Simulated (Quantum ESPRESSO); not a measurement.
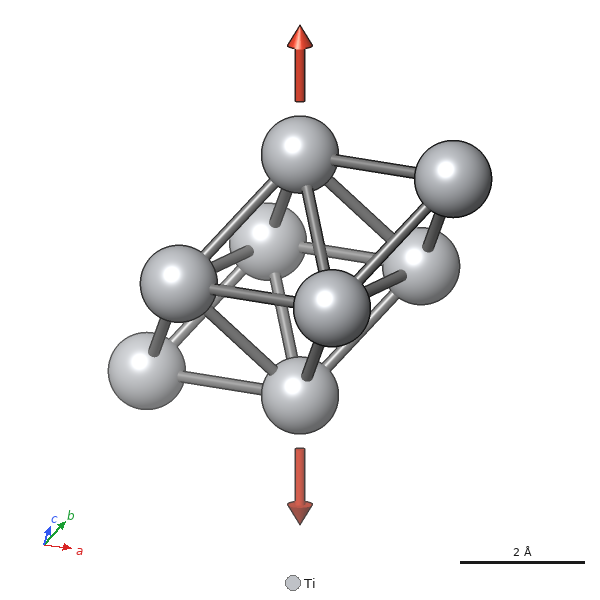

Ti, face-centred cubic (Cu type), space group Fm-3m (No. 225). The run's cell of 1 atom is drawn unstrained, with atoms on its boundary repeated; the arrows mark the Cartesian direction x, along which it is stretched or compressed while the other dimensions are held. The atoms keep their fractional positions. The cell is a structure as deposited in the Crystallography Open Database. This isn't the form of Ti at room conditions, which is hcp.

Alike in all runs: Quantum ESPRESSO 7.5; functional PBEsol; potentials GBRV 1.5 PBEsol; cutoff 612 eV; k mesh 11 × 11 × 11 on the run's cell of 1 atom; occupations fermi-dirac, width 0.05 eV; no spin polarisation; no spin-orbit coupling. Stress is positive in compression, averaged over the directions named.

```tsv
strain (%)	ΔE (meV/atom)	stress along x (GPa)	stress across, y/z (GPa)
−4	11.5	5.85	3.66
−2	2.2	2.72	1.34
−1	?	?	?
0	0.0	-0.55	-0.55
+1	1.7	-2.13	-1.40
+2	5.1	-3.61	-2.24
+4	16.4	-6.14	-3.85
```

Question: How stiff is the crystal along the strain, and what belongs in the row left out?

Answer: The slope at zero strain is -152 GPa per unit strain, so the clamped-ion stiffness of this cell along x (C11 in these Cartesian axes) is about 150 GPa. The fit puts the stress at −1 % at 0.97 GPa. The run gave 1.07 GPa along, 0.33 GPa across and ΔE = 0.2 meV/atom.

Question: At which strain does the stress along the strained direction vanish?

Answer: Near −0.4 %: the cell as given is stretched along it at this level of theory (-0.5 GPa), so the energy is least there and not at zero.

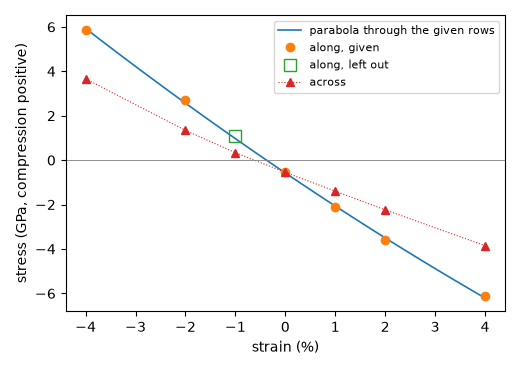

Stress against strain.

Cost: 7 timed runs behind this (PBEsol single point) took 4.2 to 10 s of wall time each (median 8.8 s), on 2 MPI ranks of Arm Neoverse V1. The hosts were shared with other jobs, which can slow a run.
